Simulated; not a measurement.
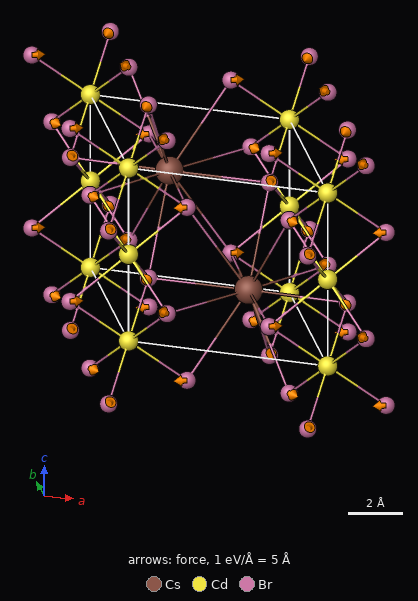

Starting geometry of crystalline CsCdBr3 (built on the measured structure type) with the computed forces as orange arrows. A ball-and-stick model of the cell of the calculation, seen from a free direction.

Theory: DFT, r2SCAN, plane waves, PAW. (plane-wave cutoff 500 eV; k-point mesh 6 × 6 × 6; occupations fermi dirac; smearing width 0.02 eV; no spin polarisation; cell and atoms relaxed; force threshold 0.005 eV/Å)

What follows when this structure is relaxed?

It isn't relaxed: the largest force vector, on Br atoms, is 0.11 eV/Å. Measured relative to the changing cell, the final displacements run against the starting forces (cosine between the two patterns −1.00). The energy falls by 5.4 meV per atom in 3 accepted moves (4 points after the start). The largest force component goes from 0.11 to 0.0034 eV/Å. The pressure goes from −0.93 to −0.01 GPa. The SCF was repeated once at an unchanged geometry on a basis and grid sized afresh for the cell, which shifted the energy by 0.3 meV per atom at most. The largest moves relative to the cell, 0.031 Å, are those of Br atoms. Cd and Cs stay in place. The volume changes by −5.5 %, with a = b 7.900 → 7.766 Å (−1.7 %), c 6.913 → 6.764 Å (−2.1 %). Some distances before and after: Br–Cs 4.173 → 4.072 Å, Br–Cs 3.951 → 3.883 Å, Br–Cd 2.816 → 2.788 Å. The space group stays P6_3/mmc (No. 194).

The r2SCAN relaxation behind this (10 atoms in its input) needed 49 s (wall time) on 4 threads of Intel Xeon 6975P-C (Granite Rapids), with a peak memory of 2 GiB. Launch command: `dft run input.yaml --threads 4 --pin off --max-ram 7372MiB --backend cpu --events-out ev --progress --plain --runs-dir out`. The host was shared with other jobs. The program was a development build.
